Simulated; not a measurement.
# MnGa15N16: a changed input and its effect

System: MnGa15N16 (defect cell, 32 atoms in the cell, total charge +1).
Method of the first run: DFT PBE, scalar-relativistic, plane waves, PAW, spin-polarised.

The structure derives from a Materials Project entry. Text and figures count atoms from 1; the logs count them from 0 in places.

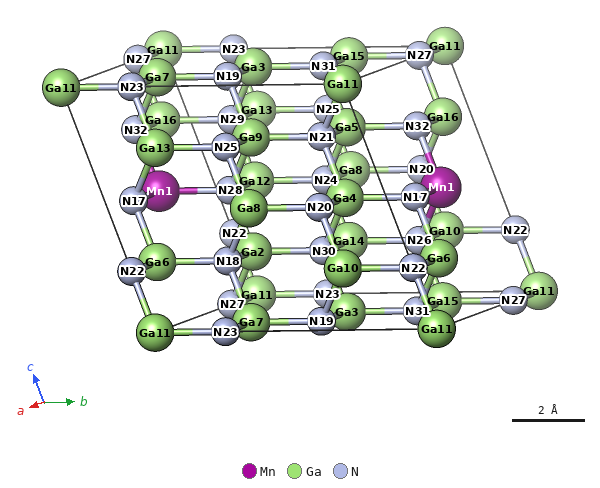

**Figure 1.** The input geometry (ball-and-stick view of the cell of the calculation, seen at an oblique angle; atoms are numbered from 1 in the order of the input). An atom can appear more than once, as a periodic image.

Input file, the first run:
```yaml
crystal:
  lattice:
    - [-4.5484769755, 4.5484769755, 4.5484769755]
    - [4.5484769755, -4.5484769755, 4.5484769755]
    - [4.5484769755, 4.5484769755, -4.5484769755]
  atoms:
    - { symbol: Mn, position: [0.5, 0.0, 0.5], spin: 4.0 }
    - { symbol: Ga, position: [0.5, 0.2497013066, 0.2495950381] }
    - { symbol: Ga, position: [0.5, 0.5, 0.0] }
    - { symbol: Ga, position: [0.7497013066, 0.7495950381, 0.5] }
    - { symbol: Ga, position: [0.5, 0.7495950381, 0.7497013066] }
    - { symbol: Ga, position: [0.7497013066, 0.0, 0.2495950381] }
    - { symbol: Ga, position: [0.7504049619, 0.2504049619, 0.0001062685] }
    - { symbol: Ga, position: [0.0, 0.5, 0.5] }
    - { symbol: Ga, position: [0.7504049619, 0.5001062685, 0.7504049619] }
    - { symbol: Ga, position: [-0.0001062685, 0.7502986934, 0.2502986934] }
    - { symbol: Ga, position: [0.0, 0.0, 0.0] }
    - { symbol: Ga, position: [0.2495950381, 0.2497013066, 0.5] }
    - { symbol: Ga, position: [0.0001062685, 0.2504049619, 0.7504049619] }
    - { symbol: Ga, position: [0.2502986934, 0.4998937315, 0.2502986934] }
    - { symbol: Ga, position: [0.2502986934, 0.7502986934, -0.0001062685] }
    - { symbol: Ga, position: [0.2495950381, 0.0, 0.7497013066] }
    - { symbol: "N", position: [0.7513137402, 0.0, 0.5] }
    - { symbol: "N", position: [0.7502007204, 0.2502007204, 0.2502284141] }
    - { symbol: "N", position: [0.7497715859, 0.4999723063, -2.76937e-05] }
    - { symbol: "N", position: [2.76937e-05, 0.7497992796, 0.5] }
    - { symbol: "N", position: [0.7502007204, 0.7502284141, 0.7502007204] }
    - { symbol: "N", position: [2.76937e-05, 0.0, 0.2497992796] }
    - { symbol: "N", position: [-2.76937e-05, 0.2497715859, -2.76937e-05] }
    - { symbol: "N", position: [0.2497992796, 0.5000276937, 0.5] }
    - { symbol: "N", position: [-2.76937e-05, 0.4999723063, 0.7497715859] }
    - { symbol: "N", position: [0.2486862598, 0.7486862598, 0.2486862598] }
    - { symbol: "N", position: [0.2497992796, 0.0, 2.76937e-05] }
    - { symbol: "N", position: [0.5, 0.2513137402, 0.5] }
    - { symbol: "N", position: [0.2502284141, 0.2502007204, 0.7502007204] }
    - { symbol: "N", position: [0.5, 0.5000276937, 0.2497992796] }
    - { symbol: "N", position: [0.5, 0.7497992796, 2.76937e-05] }
    - { symbol: "N", position: [0.5, 0.0, 0.7513137402] }
  host:
    lattice:
      - [0.0, 2.2742384878, 2.2742384878]
      - [2.2742384878, 0.0, 2.2742384878]
      - [2.2742384878, 2.2742384878, 0.0]
    atoms:
      - { symbol: Ga, position: [0.0, 0.0, 0.0] }
      - { symbol: "N", position: [0.75, 0.75, 0.75] }
total_charge: 1
basis:
  ecutwfc: 420
  xc_grid: 2
kpoints:
  mp_grid: { grid: [2, 2, 2], shift: [0.5, 0.5, 0.5] }
hamiltonian:
  xc: pbe
scf:
  occupations: { method: gaussian, width: 0.01 }
output:
  forces: true
  stress: false
  eigenvalues: true
  populations: true
  charged_corrections:
    defect_position: [0.5, 0.0, 0.5]
    epsilon: [[10.9988, 0.0, 0.0], [0.0, 10.9988, 0.0], [0.0, 0.0, 10.9988]]
  write_density: true
  write_potential: true
  elf: true
  volumetric_format: npy
magnetization:
  spin_polarized: true
relax:
  adjacent_minimum: "off"
  f_tol: 0.025
  max_steps: 45
```

Launched with:
```bash
dft run input.yaml --threads 4 --pin off --max-ram 10240MiB --backend cpu --events-out ev --progress --plain --runs-dir out
```

Hardware: 4 threads of Intel Xeon (Emerald Rapids), 192 GiB of memory available, shared host.

Output, shortened to warnings, some set-up lines, iterations and results (the first run):
```
Basis set: ecut = 420 eV, 7395 PW (Γ), exchange–correlation on 108×108×108 points (8 copies of the dense FFT grid, shifted against one another)
Symmetry: 24 space group operations
k-points: 2 of 8 (time reversal used)
Initial density: superposition of atomic densities (chi_scale 0.1, normalization cell, long waves kept (reshape's long-wave potential 0.10 eV rms))
[...]
SCF iter   1: F=—  HF=-66820.763079 eV  |F-HF|=—  |Δ(HF+E_count)|=         —  Δρ=5.45e-2 (↑5.18e-2 ↓5.45e-2)  dr2=3.78e1  dr2_m=1.37e-1  M=3.000 μB ∫|m|=4.174 μB  β_m=0.30  …
SCF iter   2: F=—  HF=-66813.603595 eV  |F-HF|=—  |Δ(HF+E_count)|=    7.16e0  Δρ=3.26e-2 (↑3.01e-2 ↓3.26e-2)  dr2=1.20e1  dr2_m=1.02e-1  M=3.000 μB ∫|m|=4.082 μB  β_m=0.48  …
SCF iter   3: F=—  HF=-66810.832737 eV  |F-HF|=—  |Δ(HF+E_count)|=    2.77e0  Δρ=1.13e-2 (↑1.07e-2 ↓1.13e-2)  dr2=1.08e0  dr2_m=6.07e-2  M=3.000 μB ∫|m|=3.938 μB  β_m=0.69  …
SCF iter   4: F=—  HF=-66810.803870 eV  |F-HF|=—  |Δ(HF+E_count)|=   2.89e-2  Δρ=7.26e-3 (↑7.26e-3 ↓2.71e-3)  dr2=2.89e-1  dr2_m=2.87e-2  M=3.000 μB ∫|m|=3.766 μB  β_m=0.62  …
SCF iter   5: F=—  HF=-66810.795195 eV  |F-HF|=—  |Δ(HF+E_count)|=         —  Δρ=2.39e-3 (↑2.13e-3 ↓2.39e-3)  dr2=1.85e-2  dr2_m=1.09e-2  M=3.000 μB ∫|m|=3.709 μB  β_m=0.62  …
[... 36 lines ...]
SCF iter   7: F=—  HF=-66811.072757 eV  |F-HF|=—  |Δ(HF+E_count)|=   1.02e-5  Δρ=1.28e-5 (↑1.28e-5 ↓1.06e-5)  dr2=2.06e-6  dr2_m=7.17e-9  M=3.000 μB ∫|m|=3.332 μB  β_m=0.88  …
SCF iter   8: F=—  HF=-66811.072759 eV  |F-HF|=—  |Δ(HF+E_count)|=   2.00e-6  Δρ=2.04e-6 (↑2.04e-6 ↓1.90e-6)  dr2=4.48e-8  dr2_m=6.17e-10  M=3.000 μB ∫|m|=3.332 μB  β_m=0.73  …
SCF iter   9: F=-66811.072759 eV  HF=-66811.072759 eV  |F-HF|=1.79e-8  |Δ(HF+E_count)|=   2.80e-8  Δρ=1.18e-6 (↑1.18e-6 ↓1.10e-6)  dr2=2.23e-8  dr2_m=3.39e-10  M=3.000 μB …
SCF 4 converged in 9 iterations: F = -66811.072759 eV  dr2 = 2.23e-8
relax step   4: F+E_penalty+E_count = -66811.07275909 eV  Δ(F+E_penalty+E_count) = -2.765e-3 eV  max|allowed force component| = 1.110e-2 eV/Å  Δτ_max = 0.0100 Å  (9 SCF …
SCF converged after 9 iterations
Magnetization: 3.0000 μB (146.0000 up, 143.0000 down)
Absolute magnetization: 3.3290 μB (∫|ρ↑−ρ↓|, with the PAW one-centre terms)
Spin contamination: 0.1236 ħ² per cell (⟨S²⟩ above its minimum at these occupations)
Per-site moments (μB) at R_I (Å): [(2.3712248428230422, 0.7841603571465685), (0.0038940240108681265, 0.8080086336907478), (0.0010340186909300346, 0.8143562582416035), (0.00389402401086843, 0.8080086336907487), (0.003894024010868101, 0.8080086336907488), (0.003894024010868138, 0.8080086336907484), …
Free energy (F): -66811.072759 eV
Harris-Foulkes:  -66811.072759 eV  (|F-HF|=1.79e-8)
Internal energy: -66811.070109 eV  (E = F + TS)
E sigma→0 (E₀):  -66811.071434 eV
Entropy (-TS):   -0.002650 eV (-0.083 meV/atom)
Fermi energy:    10.499813 eV
--- Per-component energies (eV) ---
  E_band       = -484.120597
  E_kinetic    = 4100.567382
  E_local      = -31950.602618  (includes V_loc(G=0)·N_el)
  E_nonlocal   = 7396.957543
  E_hartree    = 14525.851025
  E_xc         = -2086.951394
  E_vxc        = -2209.159518  (∫ρ·V_xc dr)
  E_paw        = -33228.444483  (= ΣΔE_a)
  E_vpaw       = -6873.579471  (= ΣTr[D̂ρ^β])
  E_aug_tail   = 0.000440  (compensation charges beyond the density's cutoff)
  E_ewald      = -25568.448004
  E_smearing   = -0.002650  (= −TS)
  E_closure    = 0.000000  (closes the sum)
  E_deformation_potential = 17.573518  (in the stress; not in F)
  Σ components = -66811.072759   (vs F -66811.072759, Δ=0.00e0)
--- Forces (eV/Å), atoms counted from 1 ---
[...]
```

The input of the second run differs as follows (lines with − go, lines with + come):
```diff
-    - { symbol: Mn, position: [0.5, 0.0, 0.5], spin: 4.0 }
+    - { symbol: Mn, position: [0.5, 0.0, 0.5], spin: 2.0 }
-total_charge: 1
```

How does the second run compare with the first run?

The total energies belong to different systems, so their difference says nothing on which is more stable or more accurate. The net moment of the cell goes from 3.00 to 4.00 μB. A charged cell is computed with a uniform neutralising background, so its energy and pressure depend on the cell and aren't those of a real crystal. The SCF takes 16 iterations over all geometry steps against 38. On the same kind of shared host the second run took about 0.38 times as long.

Output, shortened to warnings, some set-up lines, iterations and results (the second run):
```
Basis set: ecut = 420 eV, 7395 PW (Γ), exchange–correlation on 108×108×108 points (8 copies of the dense FFT grid, shifted against one another)
Symmetry: 24 space group operations
k-points: 2 of 8 (time reversal used)
Initial density: superposition of atomic densities (chi_scale 0.1, normalization cell, long waves kept (reshape's long-wave potential 0.10 eV rms))
[...]
SCF iter   1: F=—  HF=-66808.504994 eV  |F-HF|=—  |Δ(HF+E_count)|=         —  Δρ=5.86e-2 (↑5.86e-2 ↓4.79e-2)  dr2=3.81e1  dr2_m=1.37e0  M=3.314 μB ∫|m|=3.314 μB  β_m=0.30  …
SCF iter   2: F=—  HF=-66803.069834 eV  |F-HF|=—  |Δ(HF+E_count)|=    5.44e0  Δρ=4.08e-2 (↑4.08e-2 ↓3.24e-2)  dr2=1.56e1  dr2_m=1.32e0  M=3.824 μB ∫|m|=3.825 μB  β_m=0.56  …
SCF iter   3: F=—  HF=-66800.565388 eV  |F-HF|=—  |Δ(HF+E_count)|=    2.50e0  Δρ=9.95e-3 (↑9.90e-3 ↓9.95e-3)  dr2=1.03e0  dr2_m=9.73e-2  M=4.000 μB ∫|m|=4.024 μB  β_m=0.68  …
SCF iter   4: F=—  HF=-66800.541577 eV  |F-HF|=—  |Δ(HF+E_count)|=   2.38e-2  Δρ=4.22e-3 (↑2.32e-3 ↓4.22e-3)  dr2=1.26e-1  dr2_m=1.25e-2  M=4.000 μB ∫|m|=4.067 μB  β_m=0.79  …
SCF iter   5: F=—  HF=-66800.627238 eV  |F-HF|=—  |Δ(HF+E_count)|=         —  Δρ=2.72e-3 (↑2.72e-3 ↓1.84e-3)  dr2=2.96e-2  dr2_m=9.65e-3  M=4.000 μB ∫|m|=4.119 μB  β_m=0.79  …
[... 10 lines ...]
SCF iter   2: F=—  HF=-66800.627653 eV  |F-HF|=—  |Δ(HF+E_count)|=   2.73e-8  Δρ=2.42e-6 (↑2.42e-6 ↓1.82e-6)  dr2=4.83e-8  dr2_m=2.68e-9  M=4.000 μB ∫|m|=4.141 μB  β_m=0.40  …
SCF iter   3: F=—  HF=-66800.627653 eV  |F-HF|=—  |Δ(HF+E_count)|=   1.01e-8  Δρ=2.45e-6 (↑2.45e-6 ↓2.43e-6)  dr2=1.25e-7  dr2_m=2.38e-10  M=4.000 μB ∫|m|=4.141 μB  β_m=0.68  …
SCF iter   4: F=-66800.627653 eV  HF=-66800.627653 eV  |F-HF|=6.11e-9  |Δ(HF+E_count)|=   1.09e-9  Δρ=7.03e-7 (↑5.27e-7 ↓7.03e-7)  dr2=8.70e-9  dr2_m=5.49e-11  M=4.000 μB …
SCF 2 converged in 4 iterations: F = -66800.627653 eV  dr2 = 8.70e-9
relax step   2: F+E_penalty+E_count = -66800.62765276 eV  Δ(F+E_penalty+E_count) = -1.561e-6 eV  max|allowed force component| = 2.534e-3 eV/Å  Δτ_max = 0.0000 Å  (4 SCF …
SCF converged after 4 iterations
Magnetization: 4.0000 μB (147.0000 up, 143.0000 down)
Absolute magnetization: 4.1397 μB (∫|ρ↑−ρ↓|, with the PAW one-centre terms)
Spin contamination: 0.1222 ħ² per cell (⟨S²⟩ above its minimum at these occupations)
Per-site moments (μB) at R_I (Å): [(3.073150833632165, 0.8167080090635717), (0.004004400841775383, 0.8118658039219161), (0.0011613267846052415, 0.8117563887973629), (0.004004400841775858, 0.8118658039219159), (0.004004400841775293, 0.8118658039219165), (0.004004400841775423, 0.811865803921916), …
Free energy (F): -66800.627653 eV
Harris-Foulkes:  -66800.627653 eV  (|F-HF|=6.11e-9)
Internal energy: -66800.625003 eV  (E = F + TS)
E sigma→0 (E₀):  -66800.626328 eV
Entropy (-TS):   -0.002650 eV (-0.083 meV/atom)
Fermi energy:    10.427431 eV
--- Per-component energies (eV) ---
  E_band       = -464.522887
  E_kinetic    = 4118.341885
  E_local      = -31934.626322  (includes V_loc(G=0)·N_el)
  E_nonlocal   = 7404.541706
  E_hartree    = 14524.225373
  E_xc         = -2097.983146
  E_vxc        = -2223.515386  (∫ρ·V_xc dr)
  E_paw        = -33231.918921  (= ΣΔE_a)
  E_vpaw       = -6877.716407  (= ΣTr[D̂ρ^β])
  E_aug_tail   = 0.000537  (compensation charges beyond the density's cutoff)
  E_ewald      = -25583.206114
  E_smearing   = -0.002650  (= −TS)
  E_closure    = 0.000000  (closes the sum)
  Σ components = -66800.627653   (vs F -66800.627653, Δ=0.00e0)
--- Forces (eV/Å), atoms counted from 1 ---
  atom   1  Mn     0.00000000     0.00000000     0.00000000
[...]
```

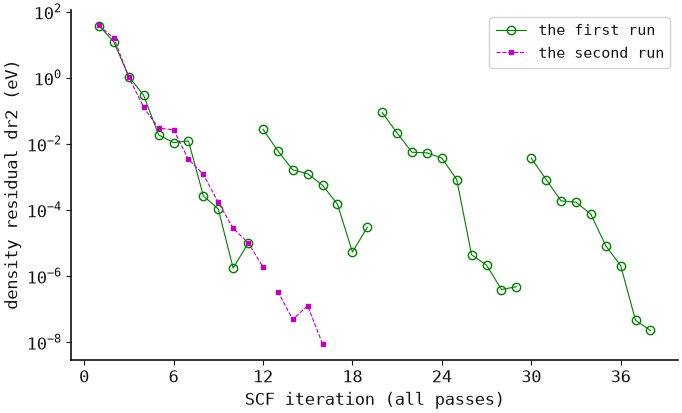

**Figure 2.** Convergence of the two runs: density residual dr2 against the SCF iteration. A break in a curve parts two SCF passes. The first run takes 38 iterations in all, and the second run takes 16.

The two runs side by side:

```tsv
quantity	the first run	the second run
outcome	converged	converged
free energy per atom (eV)	−2087.8460	−2087.5196
gap on the mesh (eV)	0.00	0.00
net moment of the cell (μB)	3.00	4.00
absolute moment of the cell (μB)	3.33	4.14
largest force (eV/Å)	0.016	0.004
SCF iterations	38	16
irreducible k-points	2	2
wall time (shared host)	49 s	18 s
```

For both runs: The k-point mesh may be coarse for a cell of this size, so the results may not be converged. For the first run: The cell is charged and computed with a neutralising background, so its energy and pressure depend on the cell and aren't those of a real crystal.
